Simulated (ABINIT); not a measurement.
# Run report: RbCl, dielectric calculation (part 1 of 2)

RbCl (Fm-3m, 2 atoms in the cell), computed with Kohn-Sham DFT of a periodic cell, PBE, JTH PAW PBE v2.0, no spin polarisation (ABINIT 10.8.3).

The structure derives from an entry of the Crystallography Open Database.

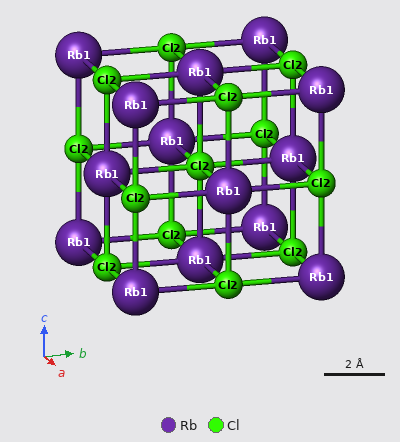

**Figure 1.** The input geometry (ball-and-stick view of the cell 4 times as large as that of the calculation, set on its symmetry axes, seen slightly off an axis; atoms are numbered from 1 in the order of the input). Near neighbours in the crystal (not all of them lie inside the picture): Rb has 6 Cl at 3.27 Å; Cl has 6 Rb at 3.27 Å.

**Key numbers**

```tsv
quantity	value
outcome	converged
space group (tolerance 0.01 Å)	Fm-3m (225)
electrons treated	16
free energy	−1078.8923 eV
Fermi energy of the self-consistent step	−1.981 eV
pressure	1.31 GPa
largest force (length of the vector)	under 0.001 eV/Å
ε∞ (xx, yy, zz)	2.34, 2.34, 2.34
Born charges (mean of the diagonal)	Rb1 (1.16 e); Cl2 (−1.16 e)
hardware	1 thread of Arm Neoverse V1, 24 GiB of memory available, shared host
wall time	4.6 min
peak memory	0.56 GiB
```

**Input**
```
ndtset 3

pp_dirpath "./"
pseudos "Rb.GGA_PBE-JTH.xml, Cl.GGA_PBE-JTH.xml"

acell 8.7496874541 8.7496874541 8.7496874541
rprim
     0.0000000000     0.7071067812     0.7071067812
     0.7071067812     0.0000000000     0.7071067812
     0.7071067812     0.7071067812     0.0000000000
ntypat 2
znucl 37 17
natom 2
typat 1 2
xred
            0.0            0.0            0.0
            1/2            1/2            1/2

ecut 19.0
pawecutdg 38.0
pawxcdev 0

ngkpt 4 4 4
nshiftk 4
shiftk
     0.5000000000     0.5000000000     0.5000000000
     0.5000000000     0.0000000000     0.0000000000
     0.0000000000     0.5000000000     0.0000000000
     0.0000000000     0.0000000000     0.5000000000

ixc 11

nband 8
occopt 1

nstep 80
diemac 6.0

prteig 0
prtebands 0
prtwf 0
prtden 0
prtpot 0

kptopt1 1
tolvrs1 1.0e-11
prtwf1 1
tolwfr1 1.0e-15

iscf2 -3
rfelfd2 2
rfdir2 1 1 1
getwfk2 1
kptopt2 2
nqpt2 1
qpt2 0.0 0.0 0.0
tolwfr2 1.0e-18
prtwf2 1

rfelfd3 3
rfdir3 1 1 1
getwfk3 1
getddk3 2
kptopt3 2
nqpt3 1
qpt3 0.0 0.0 0.0
tolvrs3 1.0e-8
```

**File mrgddb.in**
```
merged_DDB
RbCl
2
runo_DS1_DDB
runo_DS3_DDB
```

**File anaddb.abi**
```
ddb_filepath "merged_DDB"
output_file "anaddb.abo"
outdata_prefix "ana"
asr 1
chneut 1
dipdip 1
dieflag 2
enunit 0
```

Launched with:
```bash
abinit run.abi > log 2>&1
mrgddb < mrgddb.in > mrgddb.log 2>&1
anaddb anaddb.abi > anaddb.log 2>&1
```

**Log**
```
.Version 10.8.3 of ABINIT
 DATASET    1 : space group Fm -3 m (#225); Bravais cF (face-center cubic)
================================================================================
 Values of the parameters that define the memory need for DATASET  1.
     intxc =       0    ionmov =       0      iscf =      17    lmnmax =      13
     lnmax =       5     mgfft =      36  mpssoang =       3    mqgrid =    3001
     natom =       2  nloc_mem =       2    nspden =       1   nspinor =       1
    nsppol =       1      nsym =      48    n1xccc =       1    ntypat =       2
    occopt =       1   xclevel =       2
       mpw =        1884          nfft =       46656          nkpt =          10
 PAW method is used; the additional fine FFT grid is defined by:
   mgfftf=        50    nfftf =    125000
================================================================================
================================================================================

 DATASET    2 : space group Fm -3 m (#225); Bravais cF (face-center cubic)
================================================================================
 Values of the parameters that define the memory need for DATASET  2 (RF).
     intxc =       0      iscf =      -3    lmnmax =      13     lnmax =       5
     mgfft =      36  mpssoang =       3    mqgrid =    3001     natom =       2
  nloc_mem =       2    nspden =       1   nspinor =       1    nsppol =       1
      nsym =      48    n1xccc =       1    ntypat =       2    occopt =       1
   xclevel =       2
      nfft =       46656          nkpt =         128
================================================================================
================================================================================

 DATASET    3 : space group Fm -3 m (#225); Bravais cF (face-center cubic)
================================================================================
 Values of the parameters that define the memory need for DATASET  3 (RF).
     intxc =       0      iscf =       7    lmnmax =      13     lnmax =       5
     mgfft =      36  mpssoang =       3    mqgrid =    3001     natom =       2
  nloc_mem =       2    nspden =       1   nspinor =       1    nsppol =       1
      nsym =      48    n1xccc =       1    ntypat =       2    occopt =       1
   xclevel =       2
      nfft =       46656          nkpt =         128
================================================================================
================================================================================

--------------------------------------------------------------------------------
------------- Echo of variables that govern the present computation ------------
--------------------------------------------------------------------------------
 -outvars: echo values of preprocessed input variables --------
            acell      8.7496874541E+00  8.7496874541E+00  8.7496874541E+00 Bohr
              amu      8.54678000E+01  3.54527000E+01
           diemac      6.00000000E+00
             ecut      1.90000000E+01 Hartree
           getddk1          0
           getddk2          0
           getddk3          2
           getwfk1          0
           getwfk2          1
           getwfk3          1
             iscf1         17
             iscf2         -3
             iscf3          7
              ixc          11
           jdtset        1    2    3
                       outvar_i_n : Printing only first  50 k-points.
           kptopt1          1
           kptopt2          2
           kptopt3          2
         kptrlatt        4   -4    4     -4    4    4     -4   -4    4
          kptrlen      4.94957067E+01
            natom           2
            nband1          8
            nband2          8
            nband3          8
           ndtset           3
            ngfft          36      36      36
          ngfftdg          50      50      50
             nkpt1         10
             nkpt2        128
             nkpt3        128
             nqpt1          0
             nqpt2          1
             nqpt3          1
            nstep          80
             nsym          48
           ntypat           2
        optdriver1          0
        optdriver2          1
        optdriver3          1
        pawecutdg      3.80000000E+01 Hartree
         pawxcdev           0
           prtden           0
        prtebands           0
           prteig           0
            prtwf1          1
            prtwf2          1
            prtwf3          0
           rfelfd1          0
           rfelfd2          2
           rfelfd3          3
            rprim      0.0000000000E+00  7.0710678120E-01  7.0710678120E-01
                       7.0710678120E-01  0.0000000000E+00  7.0710678120E-01
                       7.0710678120E-01  7.0710678120E-01  0.0000000000E+00
           shiftk      5.00000000E-01  5.00000000E-01  5.00000000E-01
          spgroup         225
           tolvrs1     1.00000000E-11
           tolvrs2     0.00000000E+00
           tolvrs3     1.00000000E-08
           tolwfr1     1.00000000E-15
           tolwfr2     1.00000000E-18
           tolwfr3     0.00000000E+00
            typat      1  2
           useylm           1
                       outvars : Printing only first  50 k-points.
           xangst      0.0000000000E+00  0.0000000000E+00  0.0000000000E+00
                       3.2739999979E+00  3.2739999979E+00  3.2739999979E+00
            xcart      0.0000000000E+00  0.0000000000E+00  0.0000000000E+00
                       6.1869633322E+00  6.1869633322E+00  6.1869633322E+00
             xred      0.0000000000E+00  0.0000000000E+00  0.0000000000E+00
                       5.0000000000E-01  5.0000000000E-01  5.0000000000E-01
            znucl       37.00000   17.00000

================================================================================

 chkinp: Checking input parameters for consistency, jdtset=   1.

 chkinp: Checking input parameters for consistency, jdtset=   2.

 chkinp: Checking input parameters for consistency, jdtset=   3.

================================================================================
== DATASET  1 ==================================================================

--- !DatasetInfo
iteration_state: {dtset: 1, }
dimensions: {natom: 2, nkpt: 10, mband: 8, nsppol: 1, nspinor: 1, nspden: 1, mpw: 1884, }
cutoff_energies: {ecut:  19.0, pawecutdg:  38.0, }
electrons: {nelect:   1.60000000E+01, charge:   0.00000000E+00, occopt:   1.00000000E+00, tsmear:   1.00000000E-02, }
meta: {optdriver: 0, ionmov: 0, optcell: 0, iscf: 17, paral_kgb: 0, }
...

 Exchange-correlation functional for the present dataset will be:
  GGA: Perdew-Burke-Ernzerhof functional - ixc=11
  J.P.Perdew, K.Burke, M.Ernzerhof, PRL 77, 3865 (1996)

 Real(R)+Recip(G) space primitive vectors, cartesian coordinates (Bohr,Bohr^-1):
 R(1)=  0.0000000  6.1869633  6.1869633  G(1)= -0.0808151  0.0808151  0.0808151
 R(2)=  6.1869633  0.0000000  6.1869633  G(2)=  0.0808151 -0.0808151  0.0808151
 R(3)=  6.1869633  6.1869633  0.0000000  G(3)=  0.0808151  0.0808151 -0.0808151
 Unit cell volume ucvol=  4.7365554E+02 bohr^3
 Angles (23,13,12)=  6.00000000E+01  6.00000000E+01  6.00000000E+01 degrees

 Coarse grid specifications (used for wave-functions):

 getcut: wavevector=  0.0000  0.0000  0.0000  ngfft=  36  36  36
         ecut(hartree)=     19.000   => boxcut(ratio)=   2.09685

 Fine grid specifications (used for densities):

 getcut: wavevector=  0.0000  0.0000  0.0000  ngfft=  50  50  50
         ecut(hartree)=     38.000   => boxcut(ratio)=   2.06013

--- Pseudopotential description ------------------------------------------------
- pspini: atom type   1  psp file is ./Rb.GGA_PBE-JTH.xml
 Pseudopotential format is: paw10
 basis_size (lnmax)=  5 (lmn_size= 13), orbitals=   0   0   1   1   2
 Spheres core radius: rc_sph= 2.31324876
 Shapefunction is BESSEL type: shapef(r,l)=aa(1,l)*jl(q(1,l)*r)+aa(2,l)*jl(q(2,l)*r)
 Radius for shape functions =  1.75956284
 Compensation charge density is not taken into account in XC energy/potential

- pspini: atom type   2  psp file is ./Cl.GGA_PBE-JTH.xml
 Pseudopotential format is: paw10
 basis_size (lnmax)=  4 (lmn_size=  8), orbitals=   0   0   1   1
 Spheres core radius: rc_sph= 1.80364889
 Shapefunction is SIN type: shapef(r)=[sin(pi*r/rshp)/(pi*r/rshp)]**2
 Radius for shape functions =  1.25423680
 Compensation charge density is not taken into account in XC energy/potential

   8.69877870E+02                                ecore*ucvol(ha*bohr**3)
--------------------------------------------------------------------------------

================================================================================

--- !BeginCycle
iteration_state: {dtset: 1, }
solver: {iscf: 17, nstep: 80, nline: 4, wfoptalg: 10, }
tolerances: {tolwfr: 1.00E-15, tolvrs: 1.00E-11, }
...

     iter   Etot(hartree)      deltaE(h)  residm     nres2
 ETOT  1  -39.638870910726    -3.964E+01 1.829E-02 2.165E+00
 ETOT  2  -39.648104810110    -9.234E-03 5.188E-06 5.706E-01
 ETOT  3  -39.647949512988     1.553E-04 4.861E-07 1.671E-01
 ETOT  4  -39.648460429258    -5.109E-04 9.213E-07 3.614E-03
 ETOT  5  -39.648560881673    -1.005E-04 2.791E-07 9.518E-04
 ETOT  6  -39.648558841962     2.040E-06 1.125E-08 1.347E-04
 ETOT  7  -39.648559452506    -6.105E-07 1.026E-08 1.517E-05
 ETOT  8  -39.648559461892    -9.386E-09 6.828E-10 1.621E-07
 ETOT  9  -39.648559466214    -4.322E-09 8.321E-12 4.778E-08
 ETOT 10  -39.648559466214     3.624E-13 1.528E-12 1.893E-09
 ETOT 11  -39.648559466223    -9.805E-12 1.126E-13 1.741E-11
 ETOT 12  -39.648559466225    -1.627E-12 3.069E-15 4.230E-12
 ETOT 13  -39.648559466225     1.421E-13 9.919E-16 7.236E-14

 At SCF step   13  max residual=  9.92E-16 < tolwfr=  1.00E-15 AND nres2   =  7.24E-14 < tolvrs=  1.00E-11 =>converged.

 Cartesian components of stress tensor (hartree/bohr^3)
  sigma(1 1)= -4.45513099E-05  sigma(3 2)=  0.00000000E+00
  sigma(2 2)= -4.45513099E-05  sigma(3 1)=  0.00000000E+00
  sigma(3 3)= -4.45513099E-05  sigma(2 1)=  0.00000000E+00

--- !ResultsGS
iteration_state: {dtset: 1, }
comment   : Summary of ground state results
lattice_vectors:
- [  0.0000000,   6.1869633,   6.1869633, ]
- [  6.1869633,   0.0000000,   6.1869633, ]
- [  6.1869633,   6.1869633,   0.0000000, ]
lattice_lengths: [   8.74969,    8.74969,    8.74969, ]
lattice_angles: [ 60.000,  60.000,  60.000, ] # degrees, (23, 13, 12)
lattice_volume:   4.7365554E+02
convergence: {deltae:  1.421E-13, res2:  7.236E-14, residm:  9.919E-16, diffor: null, }
etotal    :  -3.96485595E+01
entropy   :   0.00000000E+00
fermie    :  -7.28089247E-02
cartesian_stress_tensor: # hartree/bohr^3
- [ -4.45513099E-05,   0.00000000E+00,   0.00000000E+00, ]
- [  0.00000000E+00,  -4.45513099E-05,   0.00000000E+00, ]
- [  0.00000000E+00,   0.00000000E+00,  -4.45513099E-05, ]
pressure_GPa:   1.3107E+00
xred      :
- [  0.0000E+00,   0.0000E+00,   0.0000E+00, Rb]
- [  5.0000E-01,   5.0000E-01,   5.0000E-01, Cl]
cartesian_forces: # hartree/bohr
- [ -0.00000000E+00,  -0.00000000E+00,  -0.00000000E+00, ]
- [ -0.00000000E+00,  -0.00000000E+00,  -0.00000000E+00, ]
force_length_stats: {min:   0.00000000E+00, max:   0.00000000E+00, mean:   0.00000000E+00, }
...

 Integrated electronic density in atomic spheres:
 ------------------------------------------------
 Atom  Sphere_radius  Integrated_density
    1        2.31325          6.88908936
    2        1.80365          4.38315427

================================================================================

 ----iterations are completed or convergence reached----

 Mean square residual over all n,k,spin=   48.525E-17; max=  99.190E-17
 reduced coordinates (array xred) for    2 atoms
       0.000000000000      0.000000000000      0.000000000000
       0.500000000000      0.500000000000      0.500000000000
 rms dE/dt=  0.0000E+00; max dE/dt=  0.0000E+00; dE/dt below (all hartree)
    1       0.000000000000      0.000000000000      0.000000000000
    2       0.000000000000      0.000000000000      0.000000000000

 cartesian coordinates (angstrom) at end:
    1      0.00000000000000     0.00000000000000     0.00000000000000
    2      3.27399999785821     3.27399999785820     3.27399999785821

 cartesian forces (hartree/bohr) at end:
    1     -0.00000000000000    -0.00000000000000    -0.00000000000000
    2     -0.00000000000000    -0.00000000000000    -0.00000000000000
 frms,max,avg= 0.0000000E+00 0.0000000E+00   0.000E+00  0.000E+00  0.000E+00 h/b

 cartesian forces (eV/Angstrom) at end:
    1     -0.00000000000000    -0.00000000000000    -0.00000000000000
    2     -0.00000000000000    -0.00000000000000    -0.00000000000000
 frms,max,avg= 0.0000000E+00 0.0000000E+00   0.000E+00  0.000E+00  0.000E+00 e/A
 length scales=  8.749687454100  8.749687454100  8.749687454100 bohr
              =  4.630135200092  4.630135200092  4.630135200092 angstroms
 Fermi (or HOMO) energy (hartree) =  -0.07281   Average Vxc (hartree)=  -0.27821
 Eigenvalues (hartree) for nkpt=  10  k points:
 kpt#   1, nband=  8, wtk=  0.09375, kpt= -0.1250 -0.2500  0.0000 (reduced coord)
  -0.94915   -0.51315   -0.36412   -0.36402   -0.36233   -0.08832   -0.07529   -0.07419
 prteigrs : prtvol=0 or 1, do not print more k-points.

--- !EnergyTerms
iteration_state     : {dtset: 1, }
comment             : Components of total free energy in Hartree
kinetic             :  1.51521713324031E+01
hartree             :  7.78583762774741E+00
xc                  : -1.11889793368650E+01
Ewald energy        : -2.96324050165256E+01
psp_core            :  1.83651999134465E+00
local_psp           : -2.29625651581179E+01
PAW spherical_terms : -6.39138783746489E-01
total_energy        : -3.96485593437598E+01
total_energy_eV     : -1.07889226239975E+03
...

--- !EnergyTermsDC
iteration_state     : {dtset: 1, }
comment             : '"Double-counting" decomposition of free energy'
band_energy         : -5.61403207656771E+00
Ewald energy        : -2.96324050165256E+01
psp_core            :  1.83651999134465E+00
xc_dc               : -7.33291483520995E+00
PAW spherical_terms :  1.09427247073364E+00
total_energy_dc     : -3.96485594662250E+01
total_energy_dc_eV  : -1.07889226573219E+03
...

--- !EnergyTermsWithPAWCore
iteration_state     : {dtset: 1, }
comment             : 'Components of total free energy, including PAW core contributions'
Total energy        : -3.44287229611643E+03
Total energy DC     : -3.44287229623890E+03
Total energy (eV)   : -9.36853278452117E+04
Total energy DC (eV): -9.36853278485441E+04
...

 Cartesian components of stress tensor (hartree/bohr^3)
  sigma(1 1)= -4.45513099E-05  sigma(3 2)=  0.00000000E+00
  sigma(2 2)= -4.45513099E-05  sigma(3 1)=  0.00000000E+00
  sigma(3 3)= -4.45513099E-05  sigma(2 1)=  0.00000000E+00

-Cartesian components of stress tensor (GPa)         [Pressure=  1.3107E+00 GPa]
- sigma(1 1)= -1.31074479E+00  sigma(3 2)=  0.00000000E+00
- sigma(2 2)= -1.31074479E+00  sigma(3 1)=  0.00000000E+00
- sigma(3 3)= -1.31074479E+00  sigma(2 1)=  0.00000000E+00
```
